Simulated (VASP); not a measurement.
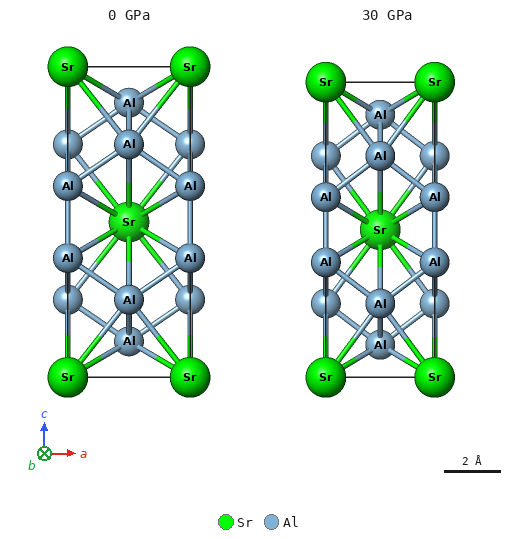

A crystal of SrAl4 (set up in I4/mmm), relaxed (cell and atoms) at several target pressures. The picture shows the first and the last member. Style: ball-and-stick. Shown: the conventional cell (2 times the calculation's cell), along the b axis. Lengths and directions refer to the drawn axes.

Computed with VASP 6.6.1: LDA, VASP PAW LDA potentials, recommended. Settings: plane-wave cutoff 600 eV; k-point mesh 7 × 7 × 7; occupations fermi-dirac; smearing width 0.05 eV; no spin polarisation.

```tsv
pressure (GPa)	volume (Å³/atom)	a (Å)	c (Å)
0	21.156	4.366	11.098
2	20.511	4.315	11.015
5	19.690	4.246	10.920
10	18.600	4.147	10.814
20	?	?	?
30	15.921	3.886	10.546
```

Fill in the missing row.

Murnaghan's form V = V₀(1 + B′P/B₀)^(−1/B′), with V₀ = 21.156 Å³ from the row at zero pressure, fits the other rows with B₀ = 61.3 GPa and B′ = 3.53 (largest miss 0.003 Å³). At 20 GPa it gives 21.156 × (1 + 3.53 × 20/61.3)^(−1/3.53) = 17.028 Å³ per atom. The calculation gives 17.024 Å³/atom (a = 3.993 Å, c = 10.677 Å). The estimate is 0.004 Å³/atom too high. From the first member to the last: Al–Sr 3.344 → 2.984 Å, Al–Sr 3.530 → 3.275 Å, Al–Al 2.572 → 2.330 Å.

The whole series:

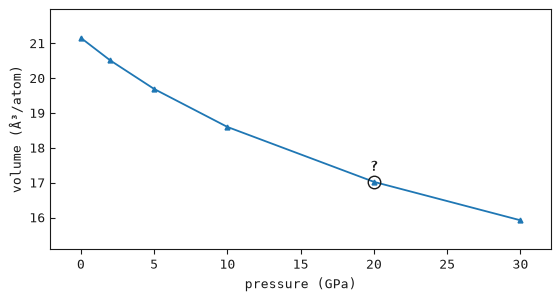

Time and hardware: 6 timed runs behind this (LDA cell relaxation; inputs of 5 atoms) took 10 to 19 min of wall time each (median 14 min), on one MPI rank of Intel Xeon Platinum 8488C (Sapphire Rapids). Launch command: `mpirun -np 1 vasp_std > vasp.out`. The hosts were shared, so the times are rough.
